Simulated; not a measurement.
The calculation's input:

```
crystal:
  lattice:
    - [4.5072020454, 0.0, 0.0]
    - [0.0, 4.5072020454, 0.0]
    - [0.0, 0.0, 3.04445]
  atoms:
    - { symbol: V, position: [0.5, 0.5, 0.5], spin: 2.0 }
    - { symbol: V, position: [0.0, 0.0, 0.0], spin: 2.0 }
    - { symbol: O, position: [0.200358, 0.799642, 0.5] }
    - { symbol: O, position: [0.799642, 0.200358, 0.5] }
    - { symbol: O, position: [0.700358, 0.700358, 0.0] }
    - { symbol: O, position: [0.299642, 0.299642, 0.0] }
hamiltonian:
  xc: pbe
  pseudopotentials: { kind: paw }
magnetization:
  spin_polarized: true
kpoints:
  mp_grid: { grid: [6, 6, 9] }
scf:
  occupations: { method: gaussian, width: 0.011 }
output:
  forces: true
  stress: true
  eigenvalues: true
  write_density: true
  write_potential: true
  elf: true
  volumetric_format: npy
```

Run with:

```sh
dft run input.yaml --threads 2 --pin off --max-ram 5632MiB --backend cpu --events-out ev --progress --plain --runs-dir out
```

Below, planes, directions and counts refer to the conventional cell (a = 4.51 Å, b = 4.51 Å, c = 3.04 Å, α = 90.00°, β = 90.00°, γ = 90.00°).

Space group P4₂/mnm; a cell that goes back to a database of computed crystals (as listed there, or changed since), not necessarily the ambient phase; computed pressure about −9 GPa in this cell; spin-polarised.

These are results of Kohn-Sham DFT of a periodic cell, PBE, built-in PAW, not measurements.

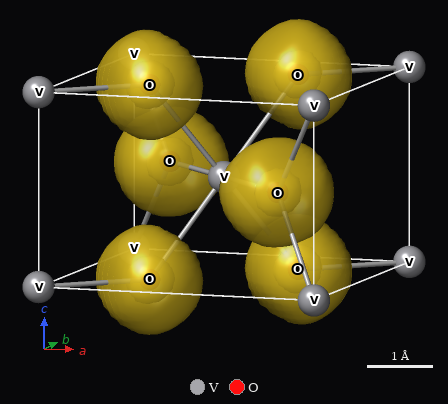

VO$_{2}$. Isosurface of the ELF at 0.7 (yellow), seen slightly off an axis. Only the valence region is drawn (cores and ρ < 0.01 e/Å³ removed). Sticks mark near contacts.

In a PAW calculation such maps are meaningful between the atoms, not at the nuclei.

### Identify the bonds, lone pairs and shells in this picture.

The ELF exceeds this value in four regions wrapped around O (the valence shell of each), counted in one cell of 6 atoms. Any copies at cell faces, edges or corners count once.

Values along some short contacts:
V–O (1.91 Å): the ELF peaks at about 0.85 in the valence shell of O, 0.6 Å from its nucleus, and is about 0.20 at the midpoint (no localised pair shows between them). V–O (1.99 Å): the ELF peaks at about 0.85 in the valence shell of O, 0.6 Å from its nucleus, and is about 0.20 at the midpoint (no shared electron pair shows on this line).

Run time: the PBE single point behind this (6 atoms in its input) took 20 s on 2 threads of Intel Xeon at 2.5 GHz (Skylake/Cascade Lake), with a peak memory of 0.49 GiB. The host was shared with other jobs. The program was a development build.
